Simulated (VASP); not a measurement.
System: fluorite-type PtSn2, space group Fm-3m, 3 atoms in the primitive cell.

Space group Fm-3m (No. 225). a = 6.425 Å, b = 6.425 Å, c = 6.425 Å, α = 90.00°, β = 90.00°, γ = 90.00°
| atom | site | symmetry | x | y | z |
| --- | --- | --- | --- | --- | --- |
| Sn | 8c | -43m | 0.2500 | 0.7500 | 0.7500 |
| Pt | 4a | m-3m | 0.0000 | 0.0000 | 0.0000 |

Level of theory: PBE, VASP PAW PBE potentials, release 64 (Sn_d, Pt), no spin polarisation, no spin-orbit coupling, 9×9×9 k mesh in the self-consistent step, 520 eV cutoff, Fermi-Dirac smearing of 0.05 eV; code VASP.

What does the calculation give for the electronic structure?

It is a metal. The density of states at the Fermi level is about 1 per eV and cell (mean within 0.25 eV), or 0.34 per atom. By projected weight, the states within 0.3 eV of the Fermi level are Pt d (35 %), Sn p (29 %) and Sn s (20 %). The tallest peak in the window is at −3.7 eV; by projected weight it is Pt d almost alone (inside the spheres).

The density of states was taken on a 14×14×14 mesh with the tetrahedron method. Spin-orbit coupling is left out, which matters for Pt and Sn.

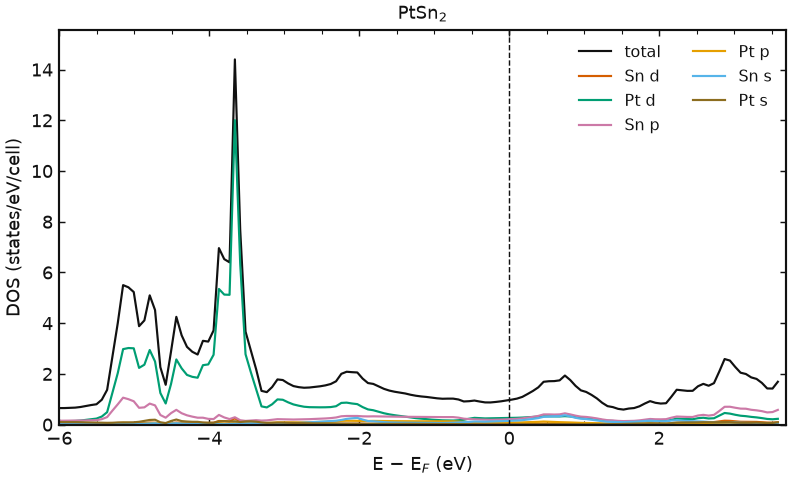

Density of states. Energies are counted from the Fermi level. The partial curves are projected inside the PAW spheres; the rest of the total lies in parts that aren't drawn and between the spheres.

Run time: the VASP run behind this (3 atoms in its input) needed 88 s on one MPI rank of Intel Xeon 6975P-C (Granite Rapids). Command: `mpirun -np 1 vasp_std > vasp.out`. The host was shared with other jobs, which can slow a run.
